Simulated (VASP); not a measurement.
## Be₂C: 7 runs along one coordinate

System: Be₂C (3 atoms in the cell).
Method: Kohn-Sham DFT of a periodic cell, PBEsol, VASP PAW PBE potentials, recommended, no spin polarisation (VASP 6.6.1).

The 7 runs differ only in the geometry, by an even scaling of the cell at fixed fractional positions. The structure derives from an entry of the Crystallography Open Database.

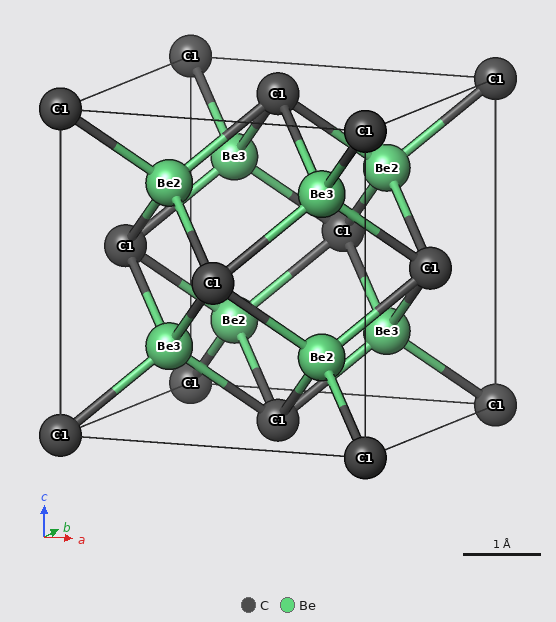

Figure 1. The structure of run 4 (ball-and-stick view of the cell 4 times as large as that of the calculation, set on its symmetry axes, seen slightly off an axis; atoms are numbered from 1 in the order of the input).

### INCAR of run 4
```
  PREC = Accurate
  ENCUT = 520
  EDIFF = 1E-7
  ISMEAR = -1
  SIGMA = 0.05
  LREAL = False
  LASPH = True
  NELM = 100
  ALGO = Normal
  ISIF = 2
  LWAVE = False
  LCHARG = False
  GGA = PS
  NBANDS = 11
```

### KPOINTS of run 4
```
regular mesh
0
Gamma
  11 11 11
```

### POSCAR of run 4
```
Be2C
1.0
    0.0000000000      2.1650000000      2.1650000000
    2.1650000000      0.0000000000      2.1650000000
    2.1650000000      2.1650000000      0.0000000000
C Be
1 2
Direct
    0.0000000000      0.0000000000      0.0000000000
    0.7500000000      0.7500000000      0.7500000000
    0.2500000000      0.2500000000      0.2500000000
```

Command:
```bash
cat potpaw_PBE.64/C/POTCAR potpaw_PBE.64/Be/POTCAR > POTCAR
mpirun -np 1 vasp_std > vasp.out
```

Run 6 differs from it as follows:
```diff
-    0.0000000000      2.1650000000      2.1650000000
-    2.1650000000      0.0000000000      2.1650000000
-    2.1650000000      2.1650000000      0.0000000000
+    0.0000000000      2.1934901093      2.1934901093
+    2.1934901093      0.0000000000      2.1934901093
+    2.1934901093      2.1934901093      0.0000000000
```

### Results, with one run withheld

| run | volume per atom (Å³) | free energy per atom, from the lowest run given (meV) | pressure (GPa) | gap on the mesh (eV) |
| --- | --- | --- | --- | --- |
| 1 | 6.359 | 11.51 | 11.66 | 1.18 |
| 2 | 6.495 | 3.78 | 6.68 | 1.17 |
| 3 | 6.630 | 0.05 | 2.13 | 1.16 |
| 4 | 6.765 | 0.00 | −2.01 | 1.16 |
| 5 | 6.901 | 3.30 | −5.80 | 1.15 |
| 6 | 7.036 | ? | ? | ? |
| 7 | 7.171 | 18.81 | −12.43 | 1.13 |

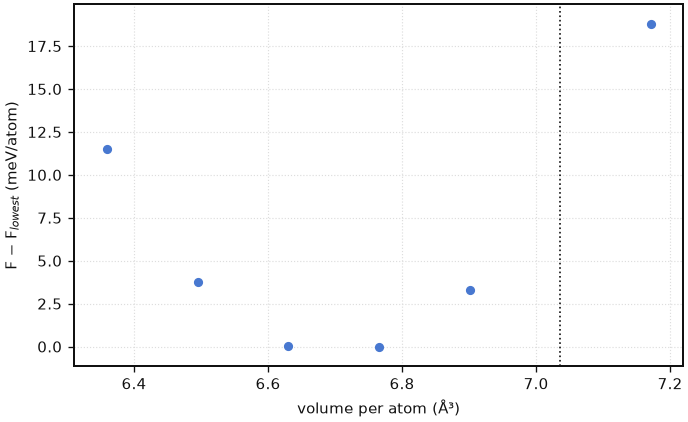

Figure 2. Free energy per atom of the runs given; the dotted line marks run 6.

Estimate the energy of run 6 from the others.

A cubic polynomial in V^(−2/3) (the Birch–Murnaghan form), fitted to the 6 runs given, misses them by at most 0.01 meV per atom. With x = V^(−2/3) − 0.28105 Å⁻², it reads F = −0.39302 − 81.022 x + 1.2181e+05 x² − 1.5626e+05 x³ (meV per atom). At run 6 it gives 9.65 meV per atom, and the run itself gives 9.65. The slope of the fit gives a pressure −dF/dV of −9.25 GPa there, and the run prints −9.27 GPa. The fit has its minimum at 6.700 Å³ per atom, where V d²F/dV² gives 205 GPa: the bulk modulus at this level, since symmetry fixes the shape and the positions. The gap on the mesh goes, without turning, from 1.18 eV in run 1 to 1.13 eV in run 7; run 6 has 1.14 eV. These are gaps of this functional on this mesh, which can miss the band edges; they aren't the measured gap.

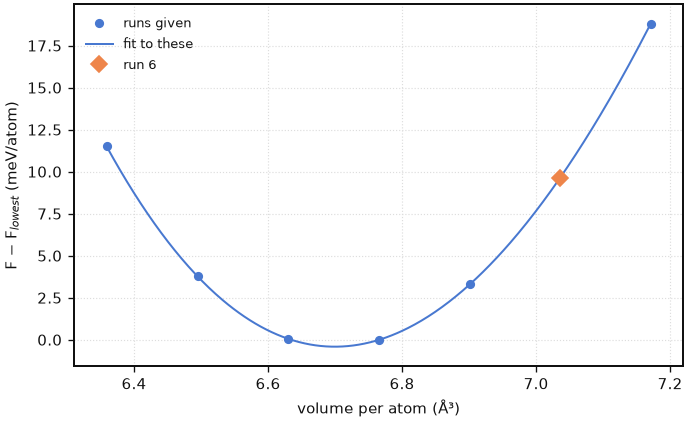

Figure 3. The fit and the withheld run.

### OSZICAR and lines of OUTCAR (run 6)
```
N       E                     dE             d eps       ncg     rms          rms(c)
DAV:   1     0.142244511937E+01    0.14224E+01   -0.39676E+03  1232   0.666E+02
DAV:   2    -0.187117303718E+02   -0.20134E+02   -0.18798E+02  1647   0.118E+02
DAV:   3    -0.193804709321E+02   -0.66874E+00   -0.66652E+00  1601   0.169E+01
DAV:   4    -0.193837903108E+02   -0.33194E-02   -0.33186E-02  1409   0.138E+00
DAV:   5    -0.193838069106E+02   -0.16600E-04   -0.16599E-04  1583   0.846E-02    0.510E+00
DAV:   6    -0.184372924115E+02    0.94651E+00   -0.29381E+00  1286   0.794E+00    0.203E+00
DAV:   7    -0.183941047725E+02    0.43188E-01   -0.15919E-01  1505   0.258E+00    0.121E+00
DAV:   8    -0.183819705722E+02    0.12134E-01   -0.10589E-02  1419   0.938E-01    0.227E-01
DAV:   9    -0.183817866455E+02    0.18393E-03   -0.35263E-04  1477   0.109E-01    0.128E-01
DAV:  10    -0.183817863725E+02    0.27298E-06   -0.14680E-04  1470   0.703E-02    0.853E-03
DAV:  11    -0.183817855662E+02    0.80629E-06   -0.90891E-06  1437   0.166E-02    0.284E-03
DAV:  12    -0.183817856167E+02   -0.50525E-07   -0.26508E-07  1326   0.415E-03
   1 F= -.18381786E+02 E0= -.18381786E+02  d E =-.999505E-07
[... from OUTCAR:]
  free energy    TOTEN  =       -18.38178562 eV
  energy without entropy =      -18.38178552  energy(sigma->0) =      -18.38178557
 E-fermi :   7.8684     XC(G=0): -11.3596     alpha+bet :-16.8076
  free  energy   TOTEN  =       -18.3817856167 eV
  energy  without entropy=      -18.3817855168  energy(sigma->0) =      -18.38178557
```

Wall times with 3 atoms in the input: PBEsol single point, 6.9 s; PBEsol equation of state (4 runs), 7.2 to 7.8 s each. They ran on one MPI rank of Intel Xeon Platinum 8488C (Sapphire Rapids). This isn't a like-for-like benchmark. The hosts were shared with other jobs, which can slow a run.
